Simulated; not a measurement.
## Mg6Zn2O7 (charge +2): nudged elastic band (part 2 of 2)

The same run, continued: Mg6Zn2O7 (defect cell, 15 atoms in the cell, total charge +2); DFT PBE, scalar-relativistic, plane waves, PAW, no spin polarisation; cutoff 420 eV, 4×4×4 k-mesh, Gaussian smearing of 0.05 eV. The structure derives from a Materials Project entry. The run did not end well. It belongs to a series of runs on one base structure; here: band between the two ends.

Geometry of the input (Å; fractional positions):
```
-4.2755  4.2755  0.0000
0.0000  4.2755  -4.2755
-4.2755  0.0000  -4.2755
Mg 0.4841  0.0159  0.4841
Mg 1.0159  0.4841  0.0159
Mg 0.4841  0.4841  0.0159
Mg 0.0159  0.0159  0.4841
Mg 0.4841  0.0159  0.0159
Mg 0.0159  0.4841  0.4841
Zn 0.0000  0.0000  0.0000
Zn 0.5000  0.5000  0.5000
O  0.2500  0.7500  0.2500
O  0.7500  0.2500  0.7500
O  0.2500  0.2500  0.2500
O  0.2500  0.7500  0.7500
O  0.7500  0.2500  0.2500
O  0.2500  0.2500  0.7500
O  0.7500  0.7500  0.2500
```

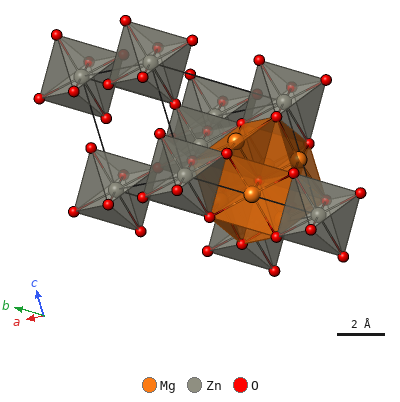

Figure 1. The starting structure (polyhedral view of the cell of the calculation, seen at an oblique angle; polyhedra are completed across the faces of the cell).

```
Step failed. What follows is not a result of the run: it is the report of the last solve that finished, which converged after 7 SCF iterations.
Free energy (F): -22186.629324 eV
Harris-Foulkes:  -22186.629324 eV  (|F-HF|=2.93e-8)
Internal energy: -22186.627921 eV  (E = F + TS)
E sigma→0 (E₀):  -22186.628623 eV
Entropy (-TS):   -0.001403 eV (-0.094 meV/atom)
Fermi energy:    8.334879 eV
--- Per-component energies (eV) ---
  E_band       = -1722.023028
  E_kinetic    = 1939.157804
  E_local      = -13731.141283  (includes V_loc(G=0)·N_el)
  E_nonlocal   = 2136.990088
  E_hartree    = 5065.000177
  E_xc         = -957.425198
  E_vxc        = -978.397220  (∫ρ·V_xc dr)
  E_paw        = -6520.399060  (= ΣΔE_a)
  E_vpaw       = -1218.645528  (= ΣTr[D̂ρ^β])
  E_aug_tail   = 0.016250  (compensation charges beyond the density's cutoff)
  E_ewald      = -10118.826699
  E_smearing   = -0.001403  (= −TS)
  E_closure    = 0.000000  (closes the sum)
  E_deformation_potential = 33.617443  (in the stress; not in F)
  Σ components = -22186.629324   (vs F -22186.629324, Δ=0.00e0)
--- Forces (eV/Å), atoms counted from 1 ---
  atom   1  Mg     0.07997078    -0.00839638    -0.00839623
  atom   2  Mg    -0.07997066    -0.00839606    -0.00839611
  atom   3  Mg     0.00000021     0.15640010     0.08284660
  atom   4  Mg    -0.00000028    -0.11311404     0.17764933
  atom   5  Mg     0.00000000     0.08284662     0.15640009
  atom   6  Mg    -0.00000025     0.17764930    -0.11311402
  atom   7  Zn     0.15343354     0.15869823     0.15869820
  atom   8  Zn    -0.15343286     0.15869838     0.15869832
  atom   9  O     -0.00000023    -0.84701851    -0.84701851
  atom  10  O     -0.00000052     0.06948174     0.06948176
  atom  11  O     -0.00000036     0.06836175     0.06836170
  atom  12  O      0.14631276    -0.03754673     0.08993033
  atom  13  O     -0.14631264    -0.03754656     0.08992963
  atom  14  O      0.14631277     0.08993033    -0.03754670
  atom  15  O     -0.14631261     0.08992967    -0.03754657
  max |Σ_I F_I| component: 2.22e-5 eV/Å
--- Band table (eV; the first three rows and the last of 36) ---
  k-point 0: bands = ["-64.8743", "-64.8702", "-64.5918", "-64.5863", "-64.1601", "-64.1600", "-31.7283", "-31.6870", "-31.6470", "-31.6282", "-31.5784", "-31.5732", "-31.4351", "-31.4027", "-31.3599", "-31.3533", "-31.3198", "-31.2745", "-30.9338", "-30.9336", "-30.9291", "-30.9279", "-30.9158", "-30.9154", "-9.6564", "-8.8014", "-8.4136", "-8.3832", "-8.2258", "-8.1949", "-7.8637", "2.0591", "2.3444", "2.3777", "2.4058", "2.4910", "2.5163", "3.1798", "3.1811", "3.3018", "3.3213", "3.6336", "3.7025", "3.8618", "4.1811", "4.4604", "4.4726", "4.6542", "6.0130", "6.0839", "6.1117", "6.2209", "6.2482", "6.8188", "6.8946", "7.0122", "7.0195", "7.1673", "7.2419", "7.3007", "7.5763", "8.1781", "8.3087", "12.4740", "14.3563", "14.4632", "14.8878", "15.2139", "15.2495", "16.1789", "16.6168", "17.1558", "17.4377", "17.8173", "18.0248", "18.1777", "18.8644"]
  k-point 1: bands = ["-64.8743", "-64.8702", "-64.5918", "-64.5863", "-64.1601", "-64.1600", "-31.7282", "-31.6868", "-31.6462", "-31.6278", "-31.5782", "-31.5731", "-31.4355", "-31.4031", "-31.3597", "-31.3532", "-31.3198", "-31.2745", "-30.9341", "-30.9337", "-30.9291", "-30.9282", "-30.9162", "-30.9156", "-9.5529", "-8.8161", "-8.5133", "-8.3644", "-8.2507", "-8.2145", "-7.8780", "2.2466", "2.4243", "2.5059", "2.5233", "2.6178", "2.6991", "3.0966", "3.1147", "3.1609", "3.2625", "3.3335", "3.8973", "4.2389", "4.2868", "4.5127", "4.6458", "4.6790", "5.7421", "5.8521", "5.9810", "6.2387", "6.2776", "6.3757", "6.6762", "6.7307", "6.7771", "6.9759", "7.1460", "7.2808", "7.4010", "7.9332", "9.1693", "12.7372", "13.9621", "14.2691", "15.1641", "15.5755", "15.8620", "16.1858", "16.7366", "17.3543", "17.7644", "18.3730", "18.3839", "18.7464", "19.0467"]
  k-point 2: bands = ["-64.8743", "-64.8702", "-64.5918", "-64.5863", "-64.1601", "-64.1601", "-31.7281", "-31.6866", "-31.6455", "-31.6274", "-31.5781", "-31.5729", "-31.4359", "-31.4036", "-31.3595", "-31.3531", "-31.3198", "-31.2746", "-30.9344", "-30.9338", "-30.9289", "-30.9288", "-30.9168", "-30.9156", "-9.4124", "-8.8582", "-8.6338", "-8.3272", "-8.2941", "-8.2228", "-7.8918", "2.3190", "2.6694", "2.6987", "2.7787", "2.8536", "2.8727", "2.9057", "3.0221", "3.0254", "3.0700", "3.1736", "4.1622", "4.3189", "4.4323", "4.6192", "4.9298", "4.9518", "5.2748", "5.4254", "5.8079", "5.8763", "6.1378", "6.2316", "6.3560", "6.7484", "6.7750", "6.8570", "7.0780", "7.3040", "7.3092", "7.4693", "10.2597", "11.9340", "14.1159", "14.9416", "15.1331", "15.3286", "16.1281", "17.0279", "17.2899", "17.5209", "17.6485", "18.7973", "18.8249", "18.8935", "19.2009"]
  k-point 35: bands = ["-64.8739", "-64.8706", "-64.5914", "-64.5866", "-64.1601", "-64.1601", "-31.7231", "-31.6911", "-31.6449", "-31.6310", "-31.5774", "-31.5736", "-31.4317", "-31.4048", "-31.3588", "-31.3538", "-31.3121", "-31.2828", "-30.9342", "-30.9340", "-30.9288", "-30.9288", "-30.9163", "-30.9160", "-9.4320", "-8.7881", "-8.6597", "-8.3388", "-8.3321", "-8.2004", "-7.8886", "2.3178", "2.5921", "2.7137", "2.8075", "2.8300", "2.8895", "2.9236", "3.0118", "3.0412", "3.0755", "3.1534", "4.1703", "4.2099", "4.2723", "4.7163", "4.8785", "5.2850", "5.4039", "5.4841", "5.7605", "5.8832", "6.0493", "6.2135", "6.3760", "6.6095", "6.6846", "6.9446", "7.2242", "7.2340", "7.3483", "7.3677", "10.2331", "11.9337", "14.3438", "14.6735", "14.9681", "15.4374", "16.4425", "16.8647", "17.2500", "17.3236", "17.8144", "18.3891", "18.5571", "19.1900", "19.5248"]
End of that report.
this run last wrote the band of iteration 5 to [file]
Error: NEB band did not converge after 5 iterations: max|band force component| = 9.32e-2 eV/Å (threshold 5.0e-2); raise `neb.max_iterations` in a new run, which can start from the last band evaluated (`neb.initial_path`, with `crystal.atoms` and `neb.final_atoms` set to its first and last images), add images, or start from endpoints closer to local minima. Where this run's directory can be resumed (`checkpoint.write`), a resume goes on for up to `neb.max_iterations` more; to start a new run from the last band, take its images' positions from the `neb_iteration` event of iteration 5 (`data.images[].positions_ang`), in the event stream of the run that computed that iteration (not this run's, if it was resumed behind it). With `checkpoint.write`, `steps/00-neb/state/checkpoint.json` in the run directory holds the last saved band, under `neb.evaluated.images[].positions_ang` (a band under a hybrid functional on support functions is neither saved nor resumed: `neb.initial_path` says where its path is): check the last entry of `neb.iterations` there, which is earlier than 5 if that iteration was not saved or its write failed. If the band's step has no `state` directory and holds `state.next`, a write was cut short, and the file is under `state.next` instead (behind a loss of power it can be under `state.prev`)
this run wrote the band of iteration 5 to [file] as well, whether or not its events were kept: a new run's `neb.initial_path` can list its `images[].positions_ang`
a run's events are kept only if it was started with --events-out <file>, and are in that file
```

The last band as extended XYZ (Å, eV, eV/Å):
```
15
Lattice="-4.2755 4.2755 0.0000 0.0000 4.2755 -4.2755 -4.2755 0.0000 -4.2755" Properties=species:S:1:pos:R:3:forces:R:3 image=0 energy=-22186.15273
Mg   -4.1395    2.1378   -2.1378    0.0109   0.0000   0.0000
Mg   -4.4115    6.4133   -2.1378   -0.0109   0.0000   0.0000
Mg   -2.1378    4.1395   -2.1378    0.0000  -0.0109   0.0000
Mg   -2.1378    0.1360   -2.1378    0.0000   0.0109   0.0000
Mg   -2.1378    2.1378   -0.1360    0.0000   0.0000  -0.0109
Mg   -2.1378    2.1378   -4.1395    0.0000   0.0000   0.0109
Zn    0.0000    0.0000    0.0000    0.0000   0.0000   0.0000
Zn   -4.2755    4.2755   -4.2755    0.0000   0.0000   0.0000
O    -2.1378    4.2755   -4.2755    0.0000   0.0000   0.0000
O    -6.4133    4.2755   -4.2755    0.0000   0.0000   0.0000
O    -2.1378    2.1378   -2.1378    0.0000   0.0000   0.0000
O    -4.2755    4.2755   -6.4133    0.0000   0.0000   0.0000
O    -4.2755    4.2755   -2.1378    0.0000   0.0000   0.0000
O    -4.2755    2.1378   -4.2755    0.0000   0.0000   0.0000
O    -4.2755    6.4133   -4.2755    0.0000   0.0000   0.0000
15
Lattice="-4.2755 4.2755 0.0000 0.0000 4.2755 -4.2755 -4.2755 0.0000 -4.2755" Properties=species:S:1:pos:R:3:forces:R:3 image=1 energy=-22185.92420
Mg   -4.1626    2.1626   -2.1129    0.1370  -0.0916  -0.0916
Mg   -4.3885    6.4381   -2.1129   -0.1370  -0.0916  -0.0916
Mg   -2.1378    4.1278   -2.1112    0.0000  -0.0879  -0.0816
Mg   -2.1378    0.1269   -2.2357    0.0000  -0.0332   0.1134
Mg   -2.1378    2.1643   -0.1477    0.0000  -0.0816  -0.0879
Mg   -2.1378    2.0398   -4.1486    0.0000   0.1134  -0.0332
Zn   -0.0684   -0.0209   -0.0209    0.0725  -0.0040  -0.0040
Zn   -4.2071    4.2546   -4.2964   -0.0725  -0.0040  -0.0040
O    -2.1378    3.9653   -4.5857    0.0000   0.4466   0.4466
O    -6.4133    4.2747   -4.2763    0.0000  -0.0564  -0.0564
O    -2.1378    2.1255   -2.1500    0.0000  -0.0067  -0.0067
O    -4.3871    4.3358   -6.4479    0.1039  -0.0764   0.0249
O    -4.1639    4.3358   -2.1724   -0.1039  -0.0764   0.0249
O    -4.3871    2.1031   -4.2152    0.1039   0.0249  -0.0764
O    -4.1639    6.3786   -4.2152   -0.1039   0.0249  -0.0764
15
Lattice="-4.2755 4.2755 0.0000 0.0000 4.2755 -4.2755 -4.2755 0.0000 -4.2755" Properties=species:S:1:pos:R:3:forces:R:3 image=2 energy=-22185.42849
Mg   -4.2204    2.1883   -2.0872    0.2571  -0.1057  -0.1057
Mg   -4.3306    6.4638   -2.0872   -0.2571  -0.1057  -0.1057
Mg   -2.1378    4.1343   -2.0496    0.0000  -0.1410  -0.0298
Mg   -2.1378    0.1537   -2.3240    0.0000  -0.0804   0.0743
Mg   -2.1378    2.2259   -0.1412    0.0000  -0.0298  -0.1410
Mg   -2.1378    1.9516   -4.1218    0.0000   0.0743  -0.0804
Zn   -0.1283   -0.0488   -0.0488   -0.1123  -0.0102  -0.0102
Zn   -4.1472    4.2267   -4.3243    0.1123  -0.0102  -0.0102
O    -2.1378    3.6239   -4.9271    0.0000   0.6717   0.6717
O    -6.4133    4.2612   -4.2898    0.0000  -0.0818  -0.0818
O    -2.1378    2.1316   -2.1439    0.0000  -0.0177  -0.0177
O    -4.4413    4.3648   -6.4818    0.0665  -0.0701  -0.0116
O    -4.1097    4.3648   -2.2063   -0.0665  -0.0701  -0.0116
O    -4.4413    2.0692   -4.1862    0.0665  -0.0116  -0.0701
O    -4.1097    6.3448   -4.1862   -0.0665  -0.0116  -0.0701
15
Lattice="-4.2755 4.2755 0.0000 0.0000 4.2755 -4.2755 -4.2755 0.0000 -4.2755" Properties=species:S:1:pos:R:3:forces:R:3 image=3 energy=-22185.05171
Mg   -4.3013    2.2086   -2.0669    0.0335  -0.0042  -0.0042
Mg   -4.2497    6.4841   -2.0669   -0.0335  -0.0042  -0.0042
Mg   -2.1378    4.1420   -2.0289    0.0000  -0.0328   0.0638
Mg   -2.1378    0.1878   -2.3533    0.0000   0.0142   0.0232
Mg   -2.1378    2.2466   -0.1335    0.0000   0.0638  -0.0328
Mg   -2.1378    1.9222   -4.0877    0.0000   0.0232   0.0142
Zn   -0.0969   -0.0655   -0.0655   -0.0416   0.0104   0.0104
Zn   -4.1786    4.2100   -4.3410    0.0416   0.0104   0.0104
O    -2.1378    3.2555   -5.2955    0.0000  -0.0212  -0.0212
O    -6.4133    4.2525   -4.2985    0.0000  -0.0253  -0.0253
O    -2.1378    2.1401   -2.1354    0.0000   0.0127   0.0127
O    -4.4592    4.3710   -6.5020    0.0209  -0.0031  -0.0204
O    -4.0918    4.3710   -2.2265   -0.0209  -0.0031  -0.0204
O    -4.4592    2.0490   -4.1801    0.0209  -0.0204  -0.0031
O    -4.0918    6.3245   -4.1801   -0.0209  -0.0204  -0.0031
15
Lattice="-4.2755 4.2755 0.0000 0.0000 4.2755 -4.2755 -4.2755 0.0000 -4.2755" Properties=species:S:1:pos:R:3:forces:R:3 image=4 energy=-22185.65792
Mg   -4.3637    2.2041   -2.0714   -0.1702   0.0584   0.0584
Mg   -4.1873    6.4796   -2.0714    0.1702   0.0584   0.0584
Mg   -2.1378    4.1637   -2.0159    0.0000   0.0891   0.1498
Mg   -2.1378    0.1724   -2.3184    0.0000   0.0290   0.1891
Mg   -2.1378    2.2596   -0.1119    0.0000   0.1498   0.0891
Mg   -2.1378    1.9571   -4.1031    0.0000   0.1891   0.0290
Zn   -0.0090   -0.0546   -0.0546    0.2522   0.1465   0.1465
Zn   -4.2665    4.2209   -4.3301   -0.2522   0.1465   0.1465
O    -2.1378    2.8551   -5.6959    0.0000  -1.1720  -1.1720
O    -6.4133    4.2595   -4.2915    0.0000   0.0721   0.0721
O    -2.1378    2.1373   -2.1382    0.0000   0.0946   0.0946
O    -4.4465    4.3564   -6.5009    0.0601   0.0164   0.0529
O    -4.1045    4.3564   -2.2254   -0.0601   0.0164   0.0529
O    -4.4465    2.0501   -4.1946    0.0601   0.0529   0.0164
O    -4.1045    6.3256   -4.1946   -0.0601   0.0529   0.0164
15
Lattice="-4.2755 4.2755 0.0000 0.0000 4.2755 -4.2755 -4.2755 0.0000 -4.2755" Properties=species:S:1:pos:R:3:forces:R:3 image=5 energy=-22186.62932
Mg   -4.3457    2.1745   -2.1010    0.0800  -0.0084  -0.0084
Mg   -4.2054    6.4500   -2.1010   -0.0800  -0.0084  -0.0084
Mg   -2.1378    4.2275   -2.0022    0.0000   0.1564   0.0828
Mg   -2.1378    0.0941   -2.2730    0.0000  -0.1131   0.1776
Mg   -2.1378    2.2733   -0.0481    0.0000   0.0828   0.1564
Mg   -2.1378    2.0025   -4.1814    0.0000   0.1776  -0.1131
Zn    0.0635   -0.0311   -0.0311    0.1534   0.1587   0.1587
Zn   -4.3390    4.2444   -4.3066   -0.1534   0.1587   0.1587
O    -2.1378    2.4748   -6.0763    0.0000  -0.8470  -0.8470
O    -6.4133    4.2743   -4.2767    0.0000   0.0695   0.0695
O    -2.1378    2.1311   -2.1444    0.0000   0.0684   0.0684
O    -4.3936    4.3220   -6.4751    0.1463  -0.0375   0.0899
O    -4.1574    4.3220   -2.1995   -0.1463  -0.0375   0.0899
O    -4.3936    2.0760   -4.2290    0.1463   0.0899  -0.0375
O    -4.1574    6.3515   -4.2290   -0.1463   0.0899  -0.0375
15
Lattice="-4.2755 4.2755 0.0000 0.0000 4.2755 -4.2755 -4.2755 0.0000 -4.2755" Properties=species:S:1:pos:R:3:forces:R:3 image=6 energy=-22187.05879
Mg   -4.2755    2.1378   -2.1378    0.0000   0.0000   0.0000
Mg   -4.2755    6.4133   -2.1378    0.0000   0.0000   0.0000
Mg   -2.1378    4.2755   -2.0100    0.0000   0.0000   0.0002
Mg   -2.1378    0.0000   -2.2655    0.0000   0.0000  -0.0002
Mg   -2.1378    2.2655    0.0000    0.0000   0.0002   0.0000
Mg   -2.1378    2.0100   -4.2755    0.0000  -0.0002   0.0000
Zn    0.0942    0.0000    0.0000   -0.0001   0.0000   0.0000
Zn   -4.3697    4.2755   -4.2755    0.0001   0.0000   0.0000
O    -2.1378    2.1378   -6.4133    0.0000   0.0000   0.0000
O    -6.4133    4.2755   -4.2755    0.0000   0.0000   0.0000
O    -2.1378    2.1378   -2.1378    0.0000   0.0000   0.0000
O    -4.2755    4.2755   -6.4133    0.0000   0.0000   0.0000
O    -4.2755    4.2755   -2.1378    0.0000   0.0000   0.0000
O    -4.2755    2.1378   -4.2755    0.0000   0.0000   0.0000
O    -4.2755    6.4133   -4.2755    0.0000   0.0000   0.0000
```

Outcome:

```tsv
quantity	value
outcome	not converged
highest image above the start (band not converged)	1.101 eV
highest image above the end	2.007 eV
wall time	7.1 min (CPU time 19 min)
peak memory	2 GiB
```

The run did not converge: “NEB band did not converge after 5 iterations: max|band force component| = 9.32e-2 eV/Å (threshold 5.0e-2); raise `neb.max_iterations` in a new run, which can start from the last band evaluated (`neb.initial_path`, with `crystal.atoms` and `neb.final_atoms` set to its first and last images), add images, or start from endpoints closer to local minima …” Its last values aren't those of a finished run.

Hardware used: 4 threads of Arm Neoverse V1. The host was shared with other jobs. The program was a development build.
